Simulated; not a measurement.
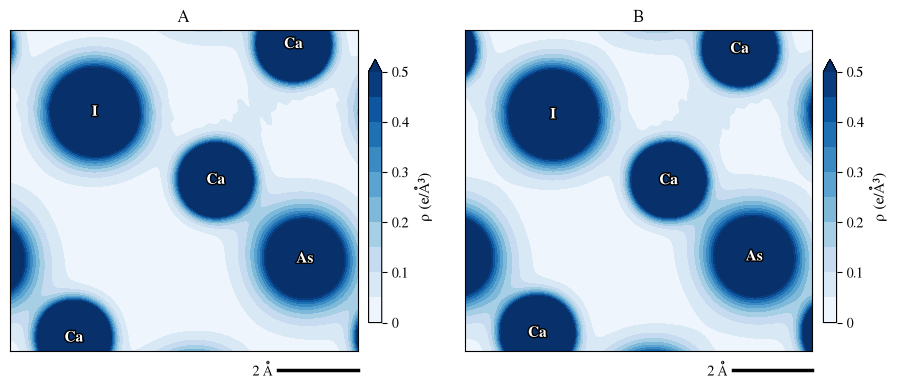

Ca2AsI. The valence charge density (pseudo) of two cells that differ in size and shape, on the (101̄) plane of each (indices in the axes of the calculation cell), at one length scale and on one colour scale: A has 34.0 Å³ an atom and B 30.2.

Space group R-3m.

Method: DFT r2SCAN, scalar-relativistic, plane waves, PAW.

In a PAW calculation such maps are meaningful between the atoms, not at the nuclei.

The larger cell:

```cif
data_structure
_symmetry_space_group_name_H-M 'P 1'
_symmetry_Int_Tables_number 1
_cell_length_a 4.5289
_cell_length_b 8.0873
_cell_length_c 4.5289
_cell_angle_alpha 106.260
_cell_angle_beta 60.000
_cell_angle_gamma 106.260
_cell_volume 135.94
loop_
_atom_site_label
_atom_site_type_symbol
_atom_site_fract_x
_atom_site_fract_y
_atom_site_fract_z
_atom_site_occupancy
Ca1 Ca 0.23130 0.69390 0.23130 1
Ca2 Ca 0.76870 0.30610 0.76870 1
As1 As 0.50000 0.50000 0.50000 1
I1 I 0.00000 0.00000 0.00000 1
```

The smaller cell: a = 4.397 Å, b = 7.641 Å, c = 4.397 Å, α = 106.72°, β = 60.00°, γ = 106.72°.

What changes from the larger cell to the smaller?

Answer. From the larger cell to the smaller, the shortest Ca–I contact goes from 3.51 to 3.36 Å, and the density at its midpoint from 0.09 to 0.12 e/Å³; Ca–As goes from 3.01 to 2.90 Å, and the density at its midpoint from 0.19 to 0.22 e/Å³; the pressure goes from −3.0 to 1.0 GPa; the Kohn–Sham gap goes from 2.0 eV to 1.9 eV.

Cost: of two timed runs behind this (r2SCAN single point; inputs of 4 atoms), the shorter took 22 s of wall time and the longer 24 s, on one thread of Arm Neoverse V1. Launch command: `dft run input.yaml --threads 1 --pin off --max-ram 2560MiB --backend cpu --events-out ev --progress --plain --runs-dir out`. The hosts were shared, so the times are rough. The program was a development build.
